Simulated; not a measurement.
## Single-point calculation, with input and output: HfN

- system: HfN (2 atoms in the cell)
- method: DFT PBEsol, scalar-relativistic, plane waves, PAW, no spin polarisation

The structure derives from an entry of the Crystallography Open Database. It belongs to a series of runs on one base structure; here: ratio of the length along z to the lengths across it x 0.707, volume and fractional coordinates fixed.

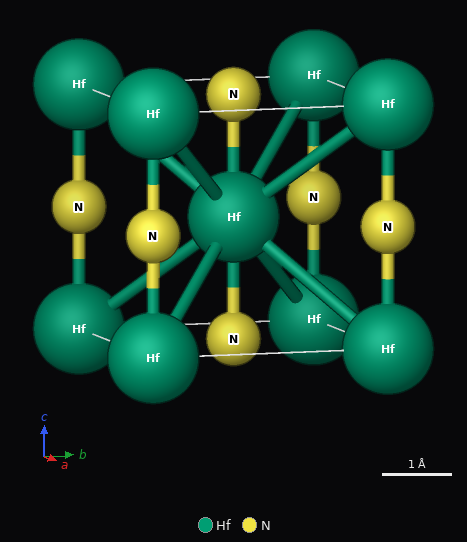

Figure 1. The structure as given in the input (ball-and-stick view of the cell 2 times as large as that of the calculation, set on its symmetry axes, seen slightly off an axis). An atom can appear more than once, as a periodic image.

Key numbers

| quantity | value |
| --- | --- |
| outcome | converged |
| space group (tolerance 0.01 Å) | I4/mmm (139) |
| electrons treated | 31 |
| free energy | −15975.9354 eV |
| Fermi energy | 23.610 eV |
| gap on the k-point mesh | none (metallic) |
| pressure | 85.75 GPa |
| largest force (length of the vector) | under 0.001 eV/Å |
| hardware | 1 thread of Arm Neoverse V1, 24 GiB of memory available, shared host |
| wall time | 23 s |
| peak memory | 0.5 GiB |

Spin–orbit coupling is left out, which matters for Hf. The cell holds an odd number of electrons but the run has no spin polarisation.

Input file
```yaml
crystal:
  lattice:
    - [0.0, 2.5357694169, 1.7927889778]
    - [2.5357694169, 0.0, 1.7927889778]
    - [2.5357694169, 2.5357694169, 0.0]
  atoms:
    - { symbol: Hf, position: [0.0, 0.0, 0.0] }
    - { symbol: "N", position: [0.5, 0.5, 0.5] }
basis:
  ecutwfc: 420
kpoints:
  mp_grid: { grid: [20, 20, 20] }
hamiltonian:
  xc: pbesol
scf:
  occupations: { method: gaussian, width: 0.15 }
output:
  forces: true
  stress: true
  eigenvalues: true
  write_density: true
  write_potential: true
  elf: true
  volumetric_format: npy
```

Run as:
```bash
dft run input.yaml --threads 1 --pin off --max-ram 2560MiB --backend cpu --events-out ev --progress --plain --runs-dir out
```

Log
```
Engine: dft, aarch64-unknown-linux-gnu
Pseudopotentials: kind: paw
Pseudopotential: Hf, paw, valence charge 26, recommended cutoff 420 eV (normal), Hf.paw
Pseudopotential: N, paw, valence charge 5, recommended cutoff 420 eV (normal), N.paw
Functional definition: PBEsol
  exchange = pbesol_x
  correlation = pbesol_c
Crystal: 2 atoms, lattice volume = 23.056 Å³
Basis set: ecut = 420 eV, 429 PW (Γ), exchange–correlation on 48×48×48 points (8 copies of the dense FFT grid, shifted against one another)
Bands: 20, of which v1, the nominal top of the filled ones, is band 16 counted from 1 (15 counted from 0)
Symmetry: 16 space group operations
Space group: I4/mmm (ITA 139), of the structure as read, at distance tolerance 2.8e-5 Å
k-points: 641 of 8000
Non-local potential: Hf, projectors of the file, l = 0: 3, l = 1: 2, l = 2: 2, l = 3: 3
Non-local potential: N, projectors of the file, l = 0: 2, l = 1: 2, l = 2: 1
PAW form: soft (Blöchl's): semilocal exchange-correlation on the pseudo side does not see the compensation charge
PAW frozen core: Hf, regenerated for the run's functional, and the local potential with it (the file was generated under x = pbe(κ = 0.804, μ = 0.2195149727645171), c = pbe(β = 0.06672455060314922))
PAW frozen core: N, regenerated for the run's functional, and the local potential with it (the file was generated under x = pbe(κ = 0.804, μ = 0.2195149727645171), c = pbe(β = 0.06672455060314922))
PAW one-centre angular grid: Hf, 590 points (default); XC on 64 Gauss nodes
PAW one-centre angular grid: N, 110 points (default); XC on 64 Gauss nodes
Initial density: superposition of atomic densities (neutral atoms: chi_scale 0, normalization atom), corrected by the library's trained network
Initial wavefunctions: pseudopotential atomic-orbital guess
Functional: x = pbesol(κ = 0.804, μ = 0.12345679012345678), c = pbesol(β = 0.046)
SCF iter   1: F=—  HF=-15975.960290 eV  |F-HF|=—  |Δ(HF+E_count)|=         —  Δρ=2.43e-2  dr2=1.43e-1  ethr=1.77e-3  ⟨swp⟩=4.9  Hψ=55142  notcnv=0
preconditioner: auto → Kerker (q_TF=auto, 2.866 Å⁻¹)  [metal: Δε(μ)=0.002 eV  Ē_g=18.477 eV  σ=0.150 eV  W_gap=0.01  n_scr=12 (ndim 8)  ℏωp=41.6 eV  f_vac=0.000  D(μ)=0.99/eV (n_scr^D=12)]
SCF iter   2: F=—  HF=-15975.942517 eV  |F-HF|=—  |Δ(HF+E_count)|=   1.78e-2  Δρ=1.23e-2  dr2=4.18e-2  ethr=4.62e-4  ⟨swp⟩=1.1  Hψ=18011  notcnv=0
SCF iter   3: F=—  HF=-15975.936435 eV  |F-HF|=—  |Δ(HF+E_count)|=   6.08e-3  Δρ=2.50e-3  dr2=1.29e-3  ethr=1.35e-4  ⟨swp⟩=2.4  Hψ=19738  notcnv=0  defer=1
SCF iter   4: F=—  HF=-15975.935564 eV  |F-HF|=—  |Δ(HF+E_count)|=   8.71e-4  Δρ=1.47e-3  dr2=4.89e-4  ethr=4.15e-6  ⟨swp⟩=2.9  Hψ=28022  notcnv=0  defer=102
SCF iter   5: F=—  HF=-15975.935362 eV  |F-HF|=—  |Δ(HF+E_count)|=   2.01e-4  Δρ=3.62e-4  dr2=2.51e-5  ethr=1.58e-6  ⟨swp⟩=2.0  Hψ=21055  notcnv=0  defer=102
SCF iter   6: F=—  HF=-15975.935356 eV  |F-HF|=—  |Δ(HF+E_count)|=   6.35e-6  Δρ=9.71e-5  dr2=1.03e-6  ethr=8.09e-8  ⟨swp⟩=2.0  Hψ=22702  notcnv=0  defer=103
SCF iter   7: F=-15975.935356 eV  HF=-15975.935356 eV  |F-HF|=1.28e-8  |Δ(HF+E_count)|=   1.28e-7  Δρ=9.35e-6  dr2=6.89e-9  ethr=3.23e-10  ⟨swp⟩=10.6  Hψ=99263  notcnv=0
SCF 1 converged in 7 iterations: F = -15975.935356 eV  dr2 = 6.89e-9
  Residual-converged pass: ⟨swp⟩=1.0  Hψ=15401  notcnv=0  max |occ|·‖R‖ = 7.1e-9 eV (tolerance 1.0e-8 eV)  dr2=6.89e-9  dr2_onsite=2.61e-8  max |Δocc| = 2.6e-10
  greatest PAW one-centre occupation: 0.998 electrons in one spin orbital (limit 2), on the Hf atom at site 0 (counted from 0), in its partial waves of l = 3
```

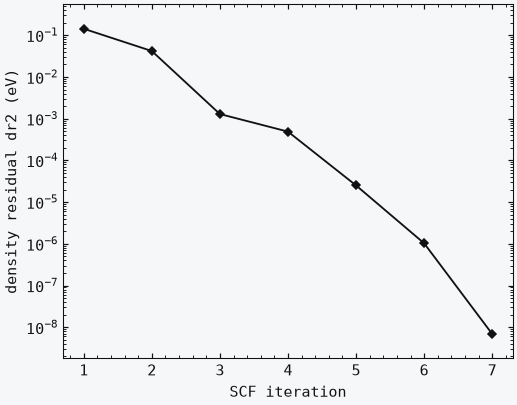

Figure 2. Convergence of the self-consistent field: density residual dr2 against the SCF iteration. The residual falls at every step.

```
SCF converged after 7 iterations
Free energy (F): -15975.935356 eV
Harris-Foulkes:  -15975.935356 eV  (|F-HF|=1.28e-8)
Internal energy: -15975.925730 eV  (E = F + TS)
E sigma→0 (E₀):  -15975.930543 eV
Entropy (-TS):   -0.009625 eV (-4.813 meV/atom)
Fermi energy:    23.610380 eV
--- Per-component energies (eV) ---
  E_band       = 182.959269
  E_kinetic    = 574.841972
  E_local      = -4935.672650  (includes V_loc(G=0)·N_el)
  E_nonlocal   = -1187.776536
  E_hartree    = 2345.768166
  E_xc         = -362.841784
  E_vxc        = -349.368309  (∫ρ·V_xc dr)
  E_paw        = -6935.354856  (= ΣΔE_a)
  E_vpaw       = 1389.402404  (= ΣTr[D̂ρ^β])
  E_aug_tail   = 0.000095  (compensation charges beyond the density's cutoff)
  E_ewald      = -5476.169328
  E_core_change = 1.279190  (= ΣΔE_core)
  E_smearing   = -0.009625  (= −TS)
  E_closure    = 0.000000  (closes the sum)
  Σ components = -15975.935356   (vs F -15975.935356, Δ=0.00e0)
--- Forces (eV/Å), atoms counted from 1 ---
  atom   1  Hf    -0.00000000     0.00000000     0.00000000
  atom   2  N      0.00000000     0.00000000     0.00000000
  max |Σ_I F_I| component: 1.20e-29 eV/Å
--- Stress (GPa, compression-positive) ---
      -16.255789       0.000000       0.000000
        0.000000     -16.255789       0.000000
        0.000000      -0.000000     289.773307
  P = ⅓ Tr σ = 85.7539 GPa (857.539 kbar)
--- Band table (eV; the first three rows and the last of 641) ---
  k-point 0: bands = ["-38.6706", "-7.8564", "-7.1354", "-7.1354", "5.7340", "11.3988", "11.3988", "11.4376", "11.5383", "11.5588", "11.5588", "11.6394", "20.0444", "20.0444", "20.4060", "22.9361", "22.9361", "23.1333", "23.7234", "26.3205"]
  k-point 1: bands = ["-38.6689", "-7.8755", "-7.1470", "-7.1423", "5.8155", "11.4011", "11.4019", "11.4383", "11.5392", "11.5585", "11.5589", "11.6375", "19.5053", "19.8072", "20.8122", "23.1060", "23.1177", "23.3434", "23.6027", "26.2609"]
  k-point 2: bands = ["-38.6639", "-7.9333", "-7.1771", "-7.1620", "6.0544", "11.4078", "11.4109", "11.4417", "11.5417", "11.5583", "11.5591", "11.6322", "18.7727", "19.2797", "21.1395", "23.1081", "23.4190", "23.8089", "24.0304", "26.1091"]
  k-point 640: bands = ["-38.5459", "-8.4616", "-7.7727", "-7.7727", "6.4589", "11.4385", "11.4561", "11.4561", "11.5152", "11.5961", "11.5961", "11.6237", "19.0050", "19.0050", "19.2159", "22.6349", "28.3121", "28.3121", "28.7154", "30.0485"]
```

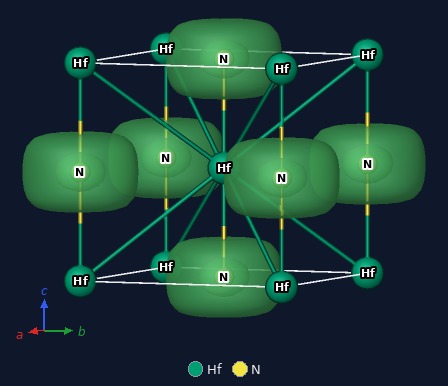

Figure 3. Isosurface of the ELF at 0.6 (green), seen at an oblique angle. Only the valence region is drawn (cores and ρ < 0.01 e/Å³ removed). Sticks mark near contacts. The outline is the cell set on symmetry axes. Profiles from the grid: Hf–N (1.79 Å): the ELF peaks at about 0.80 in the valence shell of N, 0.5 Å from its nucleus, and drops to about 0.30 between the two atoms. Hf–Hf (3.11 Å): the ELF is about 0.15 at the midpoint (no localised pair between them). The plotted fields are those of the smooth pseudo-waves, so they aren't physical inside the PAW spheres.

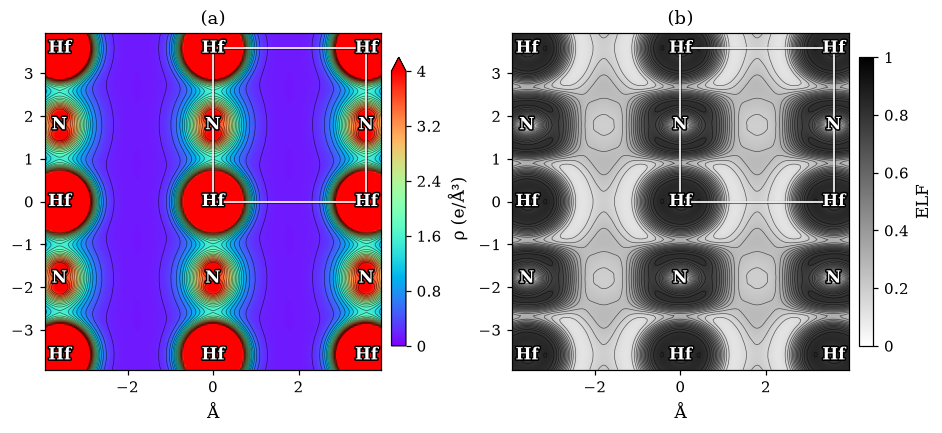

Figure 4. (a) valence charge density (pseudo); (b) ELF on the (100) plane of the conventional cell. The section cuts through Hf and N sites. Hf–N (1.79 Å): ρ at the midpoint is about 1.9 e/Å³, with its minimum of 1.6 e/Å³ about 1.0 Å from Hf; the ELF peaks at about 0.80 in the valence shell of N, 0.5 Å from its nucleus, and drops to about 0.30 between the two atoms. Away from the nuclei the density in this plane falls to 0.12 e/Å³ at its lowest. The strong features right at Hf lie inside the PAW spheres (semicore, d or f shells) and say nothing about bonding.
